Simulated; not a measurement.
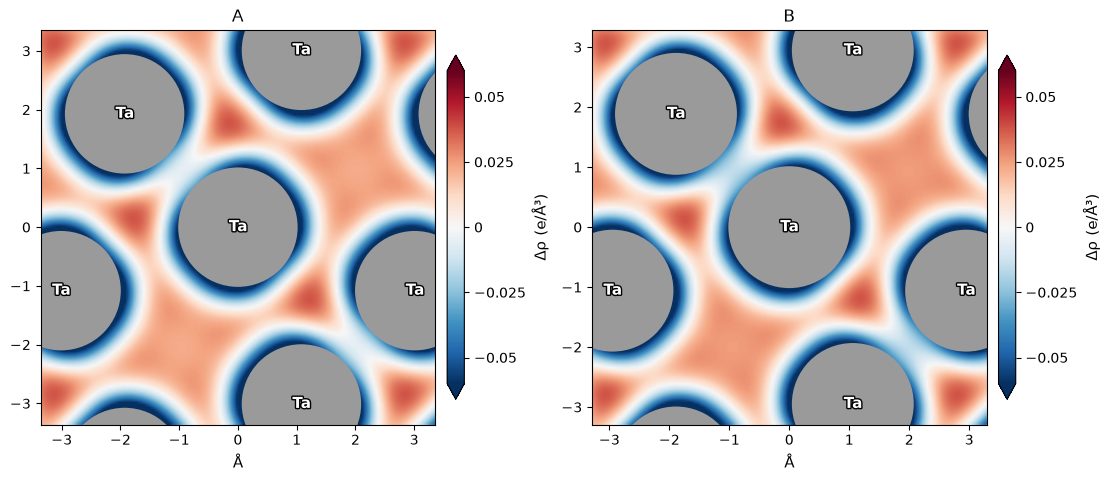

Ta₂Be: deformation density on the (001) plane of the conventional cell at two volumes, with the same fractional coordinates and one colour scale. Grey discs cover the cores. Panel B has 94 % of the volume of panel A.

Space group I4/mcm. The cell comes from a database of computed structures, not from a measurement.

Level of theory: DFT r2SCAN, scalar-relativistic, plane waves, PAW.

### What changes between the database cell and the scaled one?

From A to B, Ta–Ta goes from 2.73 to 2.67 Å, and Δρ at its midpoint from −0.006 to −0.015 e/Å³. The pressure is −1 GPa in A and 13 GPa in B. The rearranged charge is 0.24 e an atom in A and 0.23 e in B.

Timing: of two timed runs behind this (inputs of 6 atoms), the shorter took 58 s of wall time and the longer 59 s, on 2 threads of Arm Neoverse V1. The hosts were shared, and the program was a development build.
